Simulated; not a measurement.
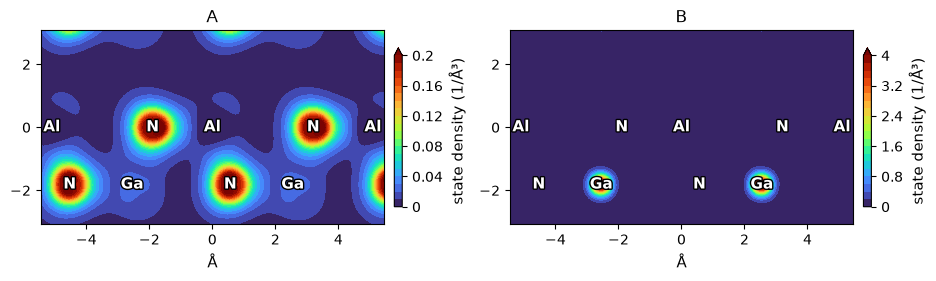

AlGaN2: densities of the states in two energy windows, on the (110) plane of the conventional cell.

Space group P3m1. The cell comes from a database of computed structures, not from a measurement.

The calculation used an electronic-structure code, DFT r2SCAN, scalar-relativistic, plane waves, PAW.

In a PAW calculation such maps are meaningful between the atoms, not at the nuclei.

Q: Match the panels to the energy ranges (zero at the valence-band maximum): −13.6 to −11.8 eV and −6.7 to 0.0 eV.

A: Panel A: −6.7 to 0.0 eV, the whole upper valence band, mainly N 2p (75 %).
Panel B: −13.6 to −11.8 eV, a separate group of bands, mainly Ga 3d (90 %).
The characters are Löwdin shares on a minimal set of atomic orbitals.

Run times: of two timed runs behind this (inputs of 4 atoms), the shorter took 6.1 s of wall time and the longer 34 s, on 2 threads of AMD EPYC 7R43 (Zen 3). The hosts were shared, so the times are rough. The program was a development build.
